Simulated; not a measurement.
# Calculations on C

Part 1: Relaxation

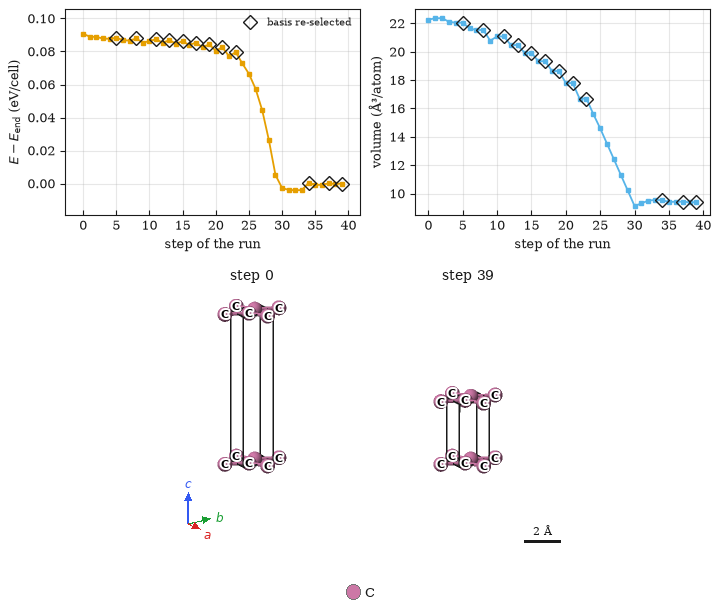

First and last geometry of a relaxation of solid C (set up in P6/mmm), with the history of the run. The picture is a ball-and-stick view of the cell of the calculation, seen slightly off an axis.

These are results of an electronic-structure code, DFT PBE+D3(BJ), scalar-relativistic, plane waves, PAW, not measurements. (plane-wave cutoff 420 eV; k-point mesh 18 × 18 × 6; occupations gaussian; smearing width 0.1 eV; no spin polarisation; cell and atoms relaxed; force threshold 0.005 eV/Å; at most 80 steps)

Read the history and describe the run.

Answer. It converged. The energy falls by 90.7 meV per cell of the calculation in 27 accepted moves (39 points after the start). All forces vanish by symmetry, so only the cell relaxes. The pressure goes from 1.31 to −0.02 GPa. At 12 points the geometry stayed and the basis and grid were re-selected for the new cell (energy shift of 4.4 meV per cell of the calculation at most each time). No atom moves by more than 0.005 Å relative to the cell. Cell: a = b 2.456 → 2.465 Å (+0.3 %), c 8.524 → 3.567 Å (−58.1 %). Volume −57.9 %. Near-neighbour distances that change, for instance: C–C 1.418 → 1.423 Å. The space group stays P6/mmm (No. 191).

```tsv
step	E − E(0), meV/atom	pressure, GPa	volume, Å³/atom	note
0	0.00	1.31	22.266	
1	-0.86	0.40	22.357	
2	-0.98	-0.02	22.369	
3	-1.42	0.01	22.111	
4	-1.52	0.00	22.050	
5	-1.22	-0.02	22.050	same geometry, new basis
6	-1.92	-0.02	21.640	
7	-2.08	0.00	21.534	
8	-1.42	-0.02	21.534	same geometry, new basis
9	-2.67	0.04	20.778	
10	-2.23	0.01	21.080	
12	-2.71	0.02	20.472	
13	-1.93	-0.04	20.472	same geometry, new basis
15	-2.24	-0.05	19.926	same geometry, new basis
16	-3.44	0.00	19.332	
18	-4.12	0.00	18.640	
19	-3.21	-0.08	18.640	same geometry, new basis
21	-4.07	-0.10	17.793	same geometry, new basis
22	-6.82	-0.01	16.699	
24	-8.99	-0.04	15.605	
25	-12.13	-0.08	14.600	
27	-23.17	-0.30	12.414	
28	-32.16	-0.45	11.319	
30	-46.75	0.21	9.125	
31	-47.29	2.18	9.302	
33	-47.33	0.01	9.542	
34	-45.14	-0.29	9.542	same geometry, new basis
36	-45.74	0.00	9.425	
37	-45.33	-0.07	9.425	same geometry, new basis
39	-45.37	-0.02	9.384	same geometry, new basis
```

Part 2: Relaxation

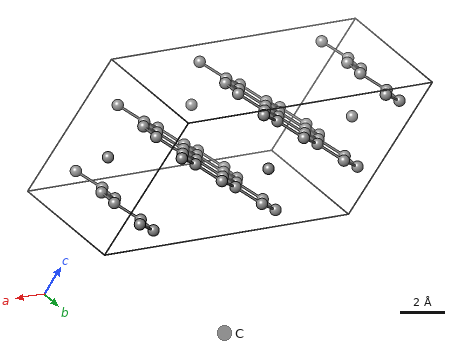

A defect cell of composition C, before the relaxation. A ball-and-stick model of the larger cell on standard axes (2 times the calculation's cell) (origin shifted), seen from a free direction.

Case: C interstitial, charge +0, atoms relaxed.

All numbers below come from DFT PBE+D3(BJ), scalar-relativistic, plane waves, PAW.

Input file:
```yaml
crystal:
  lattice:
    - [0.0, 0.0, 7.134852261]
    - [1.232369048, 6.4035774147, 3.5674261305]
    - [-6.1618452403, 2.1345258048, 3.5674261305]
  atoms:
    - { symbol: C, position: [0.0, 0.3333333333, 0.6666666667] }
    - { symbol: C, position: [0.5, 0.3333333333, 0.6666666667] }
    - { symbol: C, position: [0.25, 0.5833333333, 0.9166666667] }
    - { symbol: C, position: [0.75, 0.5833333333, 0.9166666667] }
    - { symbol: C, position: [0.875, 0.2083333333, 0.0416666667] }
    - { symbol: C, position: [0.375, 0.2083333333, 0.0416666667] }
    - { symbol: C, position: [0.125, 0.4583333333, 0.2916666667] }
    - { symbol: C, position: [0.625, 0.4583333333, 0.2916666667] }
    - { symbol: C, position: [0.875, 0.7083333333, 0.5416666667] }
    - { symbol: C, position: [0.375, 0.7083333333, 0.5416666667] }
    - { symbol: C, position: [0.125, 0.9583333333, 0.7916666667] }
    - { symbol: C, position: [0.625, 0.9583333333, 0.7916666667] }
    - { symbol: C, position: [0.0, 0.8333333333, 0.1666666667] }
    - { symbol: C, position: [0.5, 0.8333333333, 0.1666666667] }
    - { symbol: C, position: [0.25, 0.0833333333, 0.4166666667] }
    - { symbol: C, position: [0.75, 0.0833333333, 0.4166666667] }
    - { symbol: C, position: [0.125, 0.2916666667, 0.4583333333] }
    - { symbol: C, position: [0.625, 0.2916666667, 0.4583333333] }
    - { symbol: C, position: [0.375, 0.5416666667, 0.7083333333] }
    - { symbol: C, position: [0.875, 0.5416666667, 0.7083333333] }
    - { symbol: C, position: [1.0, 0.1666666667, 0.8333333333] }
    - { symbol: C, position: [0.5, 0.1666666667, 0.8333333333] }
    - { symbol: C, position: [0.25, 0.4166666667, 0.0833333333] }
    - { symbol: C, position: [0.75, 0.4166666667, 0.0833333333] }
    - { symbol: C, position: [0.0, 0.6666666667, 0.3333333333] }
    - { symbol: C, position: [0.5, 0.6666666667, 0.3333333333] }
    - { symbol: C, position: [0.25, 0.9166666667, 0.5833333333] }
    - { symbol: C, position: [0.75, 0.9166666667, 0.5833333333] }
    - { symbol: C, position: [0.125, 0.7916666667, 0.9583333333] }
    - { symbol: C, position: [0.625, 0.7916666667, 0.9583333333] }
    - { symbol: C, position: [0.375, 0.0416666667, 0.2083333333] }
    - { symbol: C, position: [0.875, 0.0416666667, 0.2083333333] }
    - { symbol: C, position: [0.2677763424, 0.0041117277, 0.0087075071] }
basis:
  ecutwfc: 420
  xc_grid: 2
kpoints:
  mp_grid: { grid: [4, 4, 4], shift: [0.0, 0.0, 0.0] }
hamiltonian:
  xc: pbe
  dispersion: d3bj
scf:
  occupations: { method: gaussian, width: 0.1 }
output:
  forces: true
  stress: false
  eigenvalues: true
relax:
  adjacent_minimum: "off"
  f_tol: 0.02
  max_steps: 60
```

Run as
```bash
dft run input.yaml --threads 4 --pin off --max-ram 8192MiB --backend cpu --events-out ev --progress --plain --runs-dir out
```

### Where does the relaxation end?

C33 moves most: 1.21 Å along [−3 1 −2]. The cell stays as it was. Near-neighbour distances that change, for instance: C5–C33 2.393 → 1.467 Å, C32–C33 2.382 → 1.461 Å, C31–C33 2.107 → 1.516 Å, C5–C32 1.423 → 1.563 Å. New near contacts form, among them: C31–C33 (2.11 → 1.52 Å), C32–C33 (2.38 → 1.46 Å), C5–C33 (2.39 → 1.47 Å). Bond angles that change, for instance: C14–C31–C15 120.0° → 112.4°, C6–C31–C14 120.0° → 114.1°, C25–C13–C32 120.0° → 116.1°. The energy falls by 1.840 eV per cell of the calculation in 26 accepted moves (33 points after the start). The largest force component goes from 1.1 to 0.013 eV/Å. The line search rejected the trial steps at points 7, 9, 11, 13, 15, 24 of the run, counted from 0. 1 step only repeated the SCF at the same geometry. The run took 16 min on 4 threads of Intel(R) Xeon(R) Platinum 8175M CPU @ 2.50GHz (Skylake/Cascade Lake), on a shared host, peak memory 1.4 GiB.

The end point in the same view:

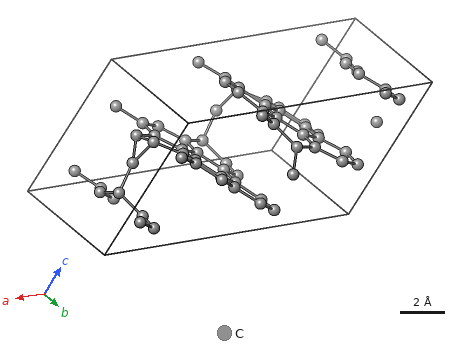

Limits of the set-up: the periodic images lie only 7.1 Å apart, so the values are limited by the cell's size.

Part 3: Path

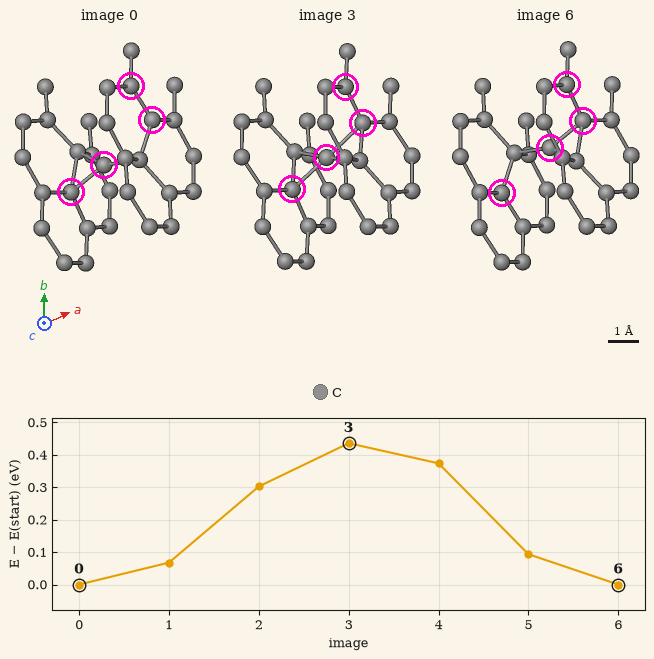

NEB run on a defect cell of composition C (33 atoms in the cell). Images are numbered from 0 (start) to 6 (end). The picture is a ball-and-stick view of the atoms within 3.9 Å of the middle of the path, seen along the c axis. The atoms that move most are ringed. Bonds to atoms that aren't drawn are left out.

Theory: DFT PBE+D3(BJ), scalar-relativistic, plane waves, PAW. Run with plane-wave cutoff 420 eV; k-point mesh 4 × 4 × 4; Gaussian smearing 0.1 eV; 5 movable images; climbing image.

### Describe the mechanism and the energy profile.

The barrier is about 0.44 eV in both directions, with image 3 at the top; the ends have the same energy. A C atom travels furthest, 0.68 Å from end to end, along [1 1 −1], on a straight line. At the highest image its nearest neighbour (C) is 1.53 Å away, against 1.46 Å at the start, and the surrounding atoms stand up to 0.25 Å off the mean of their end positions. Breaking: C–C (1.46 → 2.24 Å). Forming: C–C (2.24 → 1.46 Å). The band is converged.

Limits of the set-up: the periodic images lie only 7.1 Å apart, so the values are limited by the cell's size.

The run took 37 min on 4 threads of Intel(R) Xeon(R) Platinum 8175M CPU @ 2.50GHz (Skylake/Cascade Lake) (shared host), peak memory 4.4 GiB.
